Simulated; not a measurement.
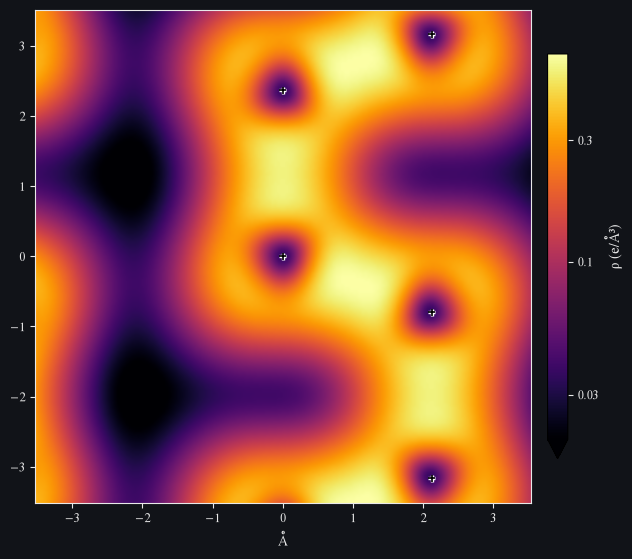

The valence pseudo-density on a plane through atoms (crosses mark nuclei in the plane).

Theory: DFT r2SCAN, scalar-relativistic, plane waves, PAW.

Candidates:
A. CrB₄, a = 2.87 Å, b = 4.75 Å, c = 5.49 Å, α = 90.00°, β = 90.00°, γ = 90.00°. Space group Immm; computed pressure about −4 GPa in this cell; computed without spin polarisation.
B. Si, a = 3.98 Å, b = 6.37 Å, c = 6.33 Å, α = 90.00°, β = 90.00°, γ = 90.00°. Space group Cmcm; a structure from a database of computed crystals, not necessarily the ambient phase; changed on purpose from its base cell (strain +0.0400 x Voigt [1, -1, 0, 0, 0, 0], atoms carried along); not relaxed (largest force 0.7 eV/Å).

Which system is this?

Candidate B: Si on the (100) plane of the conventional cell, which holds Si. Si–Si (2.27 Å): ρ is about 0.65 e/Å³ halfway. Si–Si (2.37 Å): ρ is about 0.57 e/Å³ halfway.

Wall-clock times: r2SCAN single point (4 atoms), 31 s; r2SCAN relaxation (5 atoms), 3.2 min. They ran on one thread of Arm Neoverse V1. This isn't a like-for-like benchmark. The hosts were shared, and the program was a development build.
